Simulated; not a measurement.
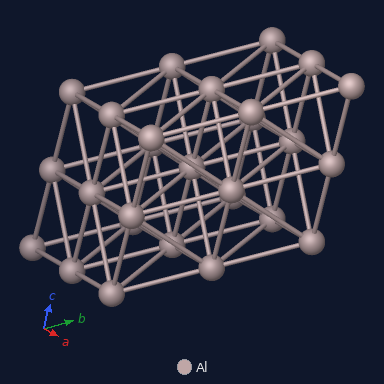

System: Al, space group Fm-3m (No. 225). The picture shows the cell.

Structure:
```xyz
8
Lattice="-3.9626 3.9626 0.0000 -3.9626 0.0000 3.9626 0.0000 3.9626 3.9626" Properties=species:S:1:pos:R:3 pbc="T T T"
Al    0.0000    0.0000    0.0000
Al   -1.9813    1.9813    0.0000
Al   -1.9813    0.0000    1.9813
Al    0.0000    1.9813    1.9813
Al   -3.9626    1.9813    1.9813
Al   -1.9813    3.9626    1.9813
Al   -1.9813    1.9813    3.9626
Al   -3.9626    3.9626    3.9626
```

Computed with an electronic-structure code: one atom of a crystal moved along a line, all else fixed, by plane-wave density functional theory with PAW datasets, free energies less that of the undisturbed cell, pressure positive in compression; scalar-relativistic. Level: PBEsol with D3(BJ), no spin polarisation.

wave cutoff 420 eV; k mesh 14×14×14; occupations Gaussian; smearing width 0.15 eV; k shift (0, 0, 0) (mesh steps); start relaxed; moved atom 1; direction (0, 1, 0) (Cartesian unit vector).

The points at displacement −0.1333, 0.0667 and 0.2 follow from computed ones by symmetry.

What does the calculation give for the energy change, force along the direction (sum over moved atoms) and pressure against displacement? The displacement takes the values −0.2000, −0.1333, −0.0667, 0.0000, 0.0333, 0.0667, 0.1000, 0.1333, 0.1667, 0.2000 Å.

The energy rises on both sides of the starting structure, which is therefore a minimum along this path. The energy change is 0.1125 eV/cell at displacement −0.2000 Å and 0.1125 eV/cell at 0.2000 Å; the lowest computed point is at displacement 0.0000 Å (0.0000 eV/cell). The force along the direction (sum over moved atoms) falls from 1.14 eV/Å at displacement −0.2000 Å to −1.14 eV/Å at 0.2000 Å, and changes sign near 0.000 Å. The pressure goes from 0.455 GPa at displacement −0.2000 Å to 0.455 GPa at 0.2000 Å, not monotonically, with a low of −0.003 GPa at 0.0000 Å. The harmonic force constant k (E = k x²/2 near the start) is 5.56 eV/Å².

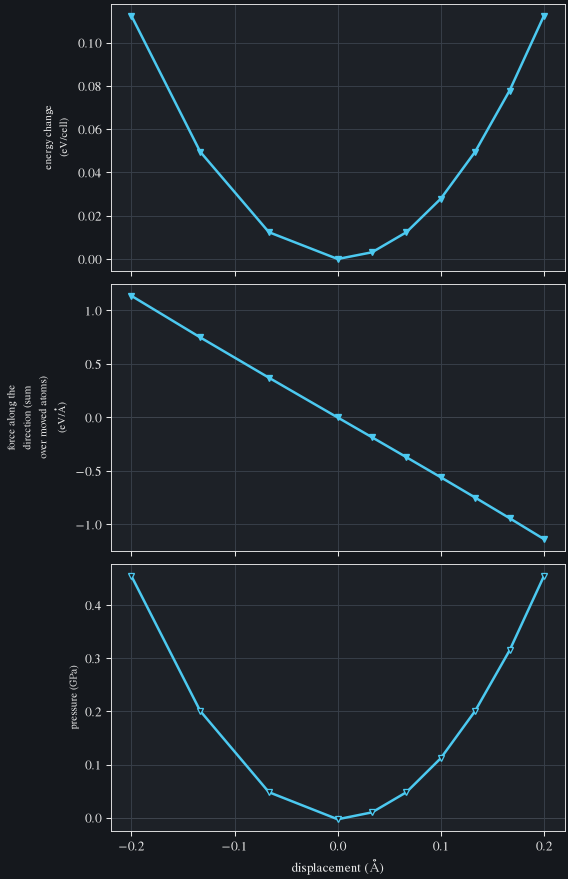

Time and hardware: 7 of the runs behind this (PBEsol+D3(BJ) single point; inputs of 8 atoms) took 6 to 24 s of wall time each (median 19 s), on one thread of Intel Xeon 6975P-C (Granite Rapids). Launch command: `dft run input.yaml --threads 1 --pin off --max-ram 2560MiB --backend cpu --events-out ev --progress --plain --runs-dir out`. The hosts were shared, so the times are rough. The program was a development build.
